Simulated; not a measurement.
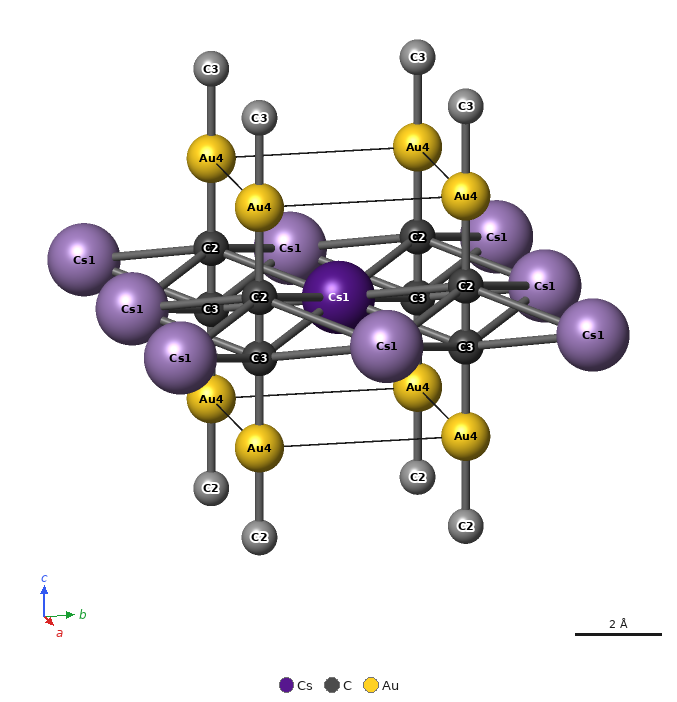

Figure 1. The structure (ball-and-stick view of the cell of the calculation, seen slightly off an axis; neighbours outside the cell are drawn fainter; atoms are numbered from 1 in the order of the input).

**Single-point calculation of CsAuC2**

The run: single-point calculation of CsAuC2 (P4/mmm, 4 atoms in the cell). Method and program: DFT, PBEsol, plane waves, PAW, no spin polarisation.

The structure derives from a Materials Project entry. Figures and captions count atoms from 1; the log counts them from 0 in places.

Input file
```yaml
crystal:
  lattice:
    - [4.9431743834, 0.0, 0.0]
    - [0.0, 4.9431743834, 0.0]
    - [0.0, 0.0, 5.7734588997]
  atoms:
    - { symbol: Cs, position: [0.5, 0.5, 0.5] }
    - { symbol: C, position: [0.0, 0.0, 0.6269919464] }
    - { symbol: C, position: [0.0, 0.0, 0.3730080536] }
    - { symbol: Au, position: [0.0, 0.0, 0.0] }
basis:
  ecutwfc: 420
kpoints:
  mp_grid: { grid: [6, 6, 6] }
hamiltonian:
  xc: pbesol
scf:
  occupations: { method: gaussian, width: 0.02 }
  mixing: { algorithm: broyden, beta: 0.3 }
output:
  forces: true
  eigenvalues: true
  stress: true
```

Run on 1 thread of an x86-64 CPU, shared host.

Launched with:
```bash
dft run input.yaml --threads 1 --pin off --max-ram 1331MiB --backend cpu --events-out ev --progress --plain --runs-dir out
```

Log
```
Engine: dft, x86_64-unknown-linux-gnu
Pseudopotentials: kind: paw
Pseudopotential: Cs, paw, valence charge 9, recommended cutoff 420 eV (normal), Cs.paw
Pseudopotential: C, paw, valence charge 4, recommended cutoff 420 eV (normal), C.paw
Pseudopotential: Au, paw, valence charge 19, recommended cutoff 420 eV (normal), Au.paw
Functional definition: PBEsol
  exchange = pbesol_x
  correlation = pbesol_c
Crystal: 4 atoms, lattice volume = 141.074 Å³
Basis set: ecut = 420 eV, 2775 PW (Γ), exchange–correlation on 72×72×80 points (8 copies of the dense FFT grid, shifted against one another)
Bands: 22, of which v1, the nominal top of the filled ones, is band 18 counted from 1 (17 counted from 0)
Symmetry: 16 space group operations
Space group: P4/mmm (ITA 123), of the structure as read, at distance tolerance 5.2e-5 Å
k-points: 40 of 216
Non-local potential: Cs, projectors of the file, l = 0: 3, l = 1: 2, l = 2: 2, l = 3: 2
Non-local potential: C, projectors of the file, l = 0: 2, l = 1: 2, l = 2: 1
Non-local potential: Au, projectors of the file, l = 0: 3, l = 1: 2, l = 2: 2, l = 3: 1
PAW form: soft (Blöchl's): semilocal exchange-correlation on the pseudo side does not see the compensation charge
PAW frozen core: Cs, regenerated for the run's functional, and the local potential with it (the file was generated under x = pbe(κ = 0.804, μ = 0.2195149727645171), c = pbe(β = 0.06672455060314922))
PAW frozen core: C, regenerated for the run's functional, and the local potential with it (the file was generated under x = pbe(κ = 0.804, μ = 0.2195149727645171), c = pbe(β = 0.06672455060314922))
PAW frozen core: Au, regenerated for the run's functional, and the local potential with it (the file was generated under x = pbe(κ = 0.804, μ = 0.2195149727645171), c = pbe(β = 0.06672455060314922))
PAW one-centre angular grid: Cs, 194 points (default); XC on 64 Gauss nodes
PAW one-centre angular grid: C, 110 points (default); XC on 64 Gauss nodes
PAW one-centre angular grid: Au, 590 points (default); XC on 64 Gauss nodes
Initial density: superposition of atomic densities (neutral atoms: chi_scale 0, normalization atom), corrected by the library's trained network
Initial wavefunctions: pseudopotential atomic-orbital guess
Functional: x = pbesol(κ = 0.804, μ = 0.12345679012345678), c = pbesol(β = 0.046)
SCF iter   1: F=—  HF=-19083.293008 eV  |F-HF|=—  |Δ(HF+E_count)|=         —  Δρ=3.58e-3  dr2=2.03e-2  ethr=1.77e-3  ⟨swp⟩=6.9  Hψ=4400  notcnv=0
preconditioner: auto → Resta (q_TF=auto, 2.173 Å⁻¹)  ε∞=4.6  [insulator: Δε(μ)=1.790 eV  Ē_g=8.393 eV  σ=0.020 eV  W_gap=1.00  n_scr=26 (ndim 8)  ℏωp=15.9 eV  f_vac=0.225  D(μ)=0.00/eV (n_scr^D=0)  ε∞_Penn≈4.6]
SCF iter   2: F=—  HF=-19083.290729 eV  |F-HF|=—  |Δ(HF+E_count)|=   2.28e-3  Δρ=2.36e-3  dr2=9.13e-3  ethr=5.64e-5  ⟨swp⟩=2.2  Hψ=1563  notcnv=0  κ⁻¹=1.0e0(r=1)
SCF iter   3: F=—  HF=-19083.289161 eV  |F-HF|=—  |Δ(HF+E_count)|=   1.57e-3  Δρ=8.27e-4  dr2=1.95e-3  ethr=2.53e-5  ⟨swp⟩=2.0  Hψ=1353  notcnv=0  κ⁻¹=2.5e-2(r=2)
SCF iter   4: F=—  HF=-19083.289007 eV  |F-HF|=—  |Δ(HF+E_count)|=   1.54e-4  Δρ=2.96e-4  dr2=4.78e-4  ethr=5.41e-6  ⟨swp⟩=2.4  Hψ=1366  notcnv=0  κ⁻¹=5.4e-3(r=3)
SCF iter   5: F=—  HF=-19083.289055 eV  |F-HF|=—  |Δ(HF+E_count)|=   4.80e-5  Δρ=2.35e-4  dr2=1.48e-4  ethr=1.33e-6  ⟨swp⟩=2.0  Hψ=1017  notcnv=0  κ⁻¹=1.3e-3(r=4)
SCF iter   6: F=—  HF=-19083.289134 eV  |F-HF|=—  |Δ(HF+E_count)|=   7.89e-5  Δρ=1.20e-4  dr2=2.72e-5  ethr=4.11e-7  ⟨swp⟩=2.2  Hψ=1300  notcnv=0  κ⁻¹=1.7e-4(r=5)
SCF iter   7: F=—  HF=-19083.289171 eV  |F-HF|=—  |Δ(HF+E_count)|=   3.66e-5  Δρ=4.17e-5  dr2=2.87e-6  ethr=7.56e-8  ⟨swp⟩=2.0  Hψ=1399  notcnv=0  κ⁻¹=8.8e-6(r=6)
SCF iter   8: F=—  HF=-19083.289178 eV  |F-HF|=—  |Δ(HF+E_count)|=   7.89e-6  Δρ=1.89e-5  dr2=5.45e-7  ethr=7.98e-9  ⟨swp⟩=2.0  Hψ=1349  notcnv=0  κ⁻¹=9.6e-7(r=7)
SCF iter   9: F=-19083.289180 eV  HF=-19083.289180 eV  |F-HF|=3.61e-7  |Δ(HF+E_count)|=   1.42e-6  Δρ=8.79e-6  dr2=9.74e-8  ethr=2.78e-10  ⟨swp⟩=4.8  Hψ=4338  notcnv=0
SCF 1 converged in 9 iterations: F = -19083.289180 eV  dr2 = 9.74e-8
  greatest PAW one-centre occupation: 1.001 electrons in one spin orbital (limit 2), on the Au atom at site 3 (counted from 0), in its partial waves of l = 0
SCF converged after 9 iterations
Stability not checked: this state was not tested for a lower state beside it, because the mixer in use, unlike msr1, does not test its closes by its own steps (another_mixer; see scf.mixing.algorithm and scf.lower_state_search)
Free energy (F): -19083.289180 eV
Harris-Foulkes:  -19083.289180 eV  (|F-HF|=3.61e-7)
Internal energy: -19083.289180 eV  (E = F + TS)
E sigma→0 (E₀):  -19083.289180 eV
Fermi energy:    3.454602 eV
--- Per-component energies (eV) ---
  E_band       = -605.900634
  E_kinetic    = 903.294428
  E_local      = -4395.222736  (includes V_loc(G=0)·N_el)
  E_nonlocal   = 160.410861
  E_hartree    = 1814.939157
  E_xc         = -486.238526
  E_vxc        = -508.014767  (∫ρ·V_xc dr)
  E_paw        = -14737.474386  (= ΣΔE_a)
  E_vpaw       = -396.239761  (= ΣTr[D̂ρ^β])
  E_aug_tail   = 0.001407  (compensation charges beyond the density's cutoff)
  E_ewald      = -2343.495225
  E_core_change = 0.495840  (= ΣΔE_core)
  E_smearing   = -0.000000  (= −TS)
  E_closure    = -0.000000  (closes the sum)
  Σ components = -19083.289180   (vs F -19083.289180, Δ=0.00e0)
--- Forces (eV/Å), atoms counted from 1 ---
  atom   1  Cs     0.00000000    -0.00000000    -0.00000000
  atom   2  C     -0.00000000     0.00000000    -7.29266546
  atom   3  C      0.00000000     0.00000000     7.29266546
  atom   4  Au    -0.00000000     0.00000000     0.00000000
  max |Σ_I F_I| component: 6.85e-30 eV/Å
--- Stress (GPa, compression-positive) ---
       -0.924880       0.000000       0.000000
        0.000000      -0.924880       0.000000
        0.000000       0.000000     -29.237523
  P = ⅓ Tr σ = -10.3624 GPa (-103.624 kbar)
--- Band table (eV; the first three rows and the last of 40) ---
  k-point 0: bands = ["-101.6806", "-53.3604", "-52.9093", "-52.9093", "-18.0557", "-8.9312", "-4.9799", "-4.7662", "-4.7662", "-2.7553", "-2.5293", "-0.3195", "-0.3195", "0.2505", "0.3416", "0.5345", "1.6435", "1.6435", "7.0291", "7.1091", "7.1091", "7.2141"]
  k-point 1: bands = ["-101.6806", "-53.3604", "-52.9093", "-52.9093", "-18.0555", "-8.8869", "-5.0143", "-4.7663", "-4.7663", "-3.7049", "-1.3710", "-0.3996", "-0.3996", "0.2517", "0.3421", "0.5596", "1.8537", "1.8537", "6.5913", "6.5913", "6.9546", "7.2364"]
  k-point 2: bands = ["-101.6806", "-53.3604", "-52.9093", "-52.9093", "-18.0550", "-8.7910", "-5.1232", "-4.7666", "-4.7666", "-4.3684", "-0.5327", "-0.5327", "-0.1565", "0.2543", "0.3431", "0.6069", "2.3026", "2.3026", "5.7844", "5.7844", "6.3006", "7.2841"]
  k-point 39: bands = ["-101.6806", "-53.3604", "-52.9093", "-52.9093", "-18.0362", "-8.7317", "-4.9650", "-4.9650", "-4.9409", "-4.7722", "-0.6076", "-0.6076", "0.2844", "0.3994", "0.6910", "0.8623", "2.5276", "2.5276", "4.3450", "4.3450", "6.5474", "8.7744"]
```

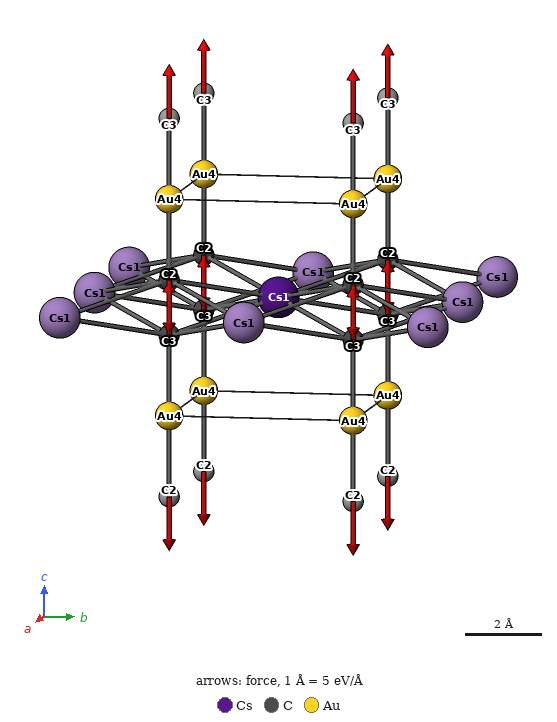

Figure 2. Forces on the atoms as red arrows (ball-and-stick view of the cell of the calculation, seen slightly off an axis; neighbours outside the cell are drawn fainter; atoms are numbered from 1 in the order of the input). The largest act on C2, C3 (7.29 eV/Å). The geometry is not a stationary point of this energy.

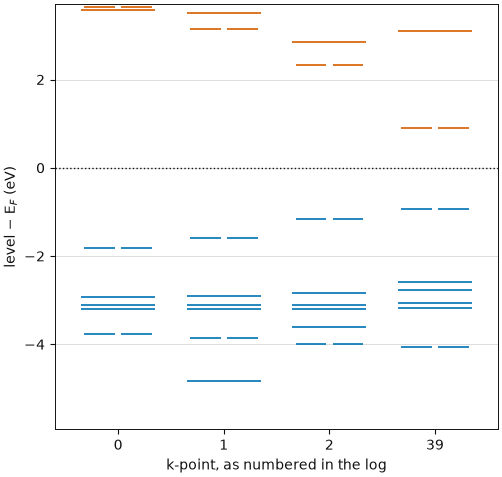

Figure 3. Kohn–Sham levels near the Fermi level (dotted) at the few k-points that the log prints; levels within 0.02 eV of each other stand side by side. Among these points the highest filled and lowest empty levels are 1.82 eV apart; the gap on the full mesh, 1.78 eV, has an edge at a point that isn't printed.

Results in brief

| quantity | value |
| --- | --- |
| outcome | converged |
| space group (tolerance 0.01 Å) | P4/mmm (123) |
| electrons treated | 36 |
| free energy | −19083.2892 eV |
| Fermi energy | 3.455 eV |
| gap on the k-point mesh | 1.78 eV |
| pressure | −10.36 GPa |
| largest force (length of the vector) | 7.293 eV/Å |
| wall time | 13 s |
| peak memory | 0.46 GiB |

Remarks

Settings chosen away from the usual ones: scf.mixing.algorithm set to broyden; scf.mixing.beta set to 0.3. Spin–orbit coupling is left out, which matters for Au.
